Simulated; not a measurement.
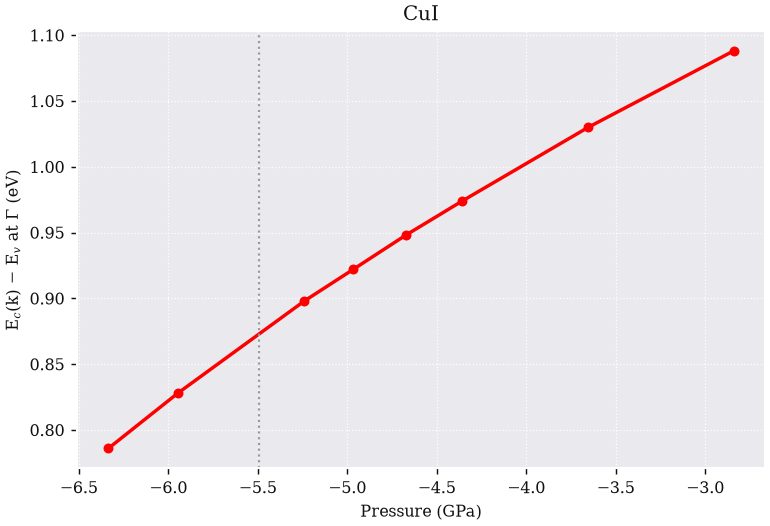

Lowest conduction level at Γ, counted from the valence-band top at Γ. One run is left out (dotted line).

System: wurtzite CuI, space group P6_3mc, 4 atoms in the cell. The cell is scaled at fixed shape and fractional positions. At 28.51 Å³/atom, a = 4.310 Å, c = 7.090 Å (hexagonal axes). LDA, all-electron LAPW, no spin polarisation, no spin-orbit coupling, 10×10×5 k mesh.

| pressure | Γ (eV) | volume (Å³/atom) |
| --- | --- | --- |
| −6.3 GPa | 0.79 | 30.23 |
| −5.9 GPa | 0.83 | 29.66 |
| −5.2 GPa | 0.90 | 28.80 |
| −5.0 GPa | 0.92 | 28.51 |
| −4.7 GPa | 0.95 | 28.23 |
| −4.4 GPa | 0.97 | 27.94 |
| −3.7 GPa | 1.03 | 27.37 |
| −2.8 GPa | 1.09 | 26.80 |

Estimate the values at −5.5 GPa.

Answer. A fit through the other points gives 0.87 eV at Γ (a straight line). The run itself gives 0.87 eV, within 0.01 eV of the estimate.

What is the pressure coefficient?

Answer. A straight line through the points has a slope of +86 at Γ (meV per GPa).

Spin-orbit coupling is left out, which matters for I. LDA, GGA and most meta-GGA functionals understate gaps. The usual form of CuI is zincblende.

Cost: 9 timed runs behind this (inputs of 4 atoms) took 2.6 to 5.3 min of wall time each (median 3.2 min), on one thread of Arm Neoverse V2. Launch command: `dft run input.yaml --threads 1 --pin off --max-ram 4096MiB --backend cpu --events-out ev --progress --plain --runs-dir out`. The hosts were shared, so the times are rough. The program was a development build.
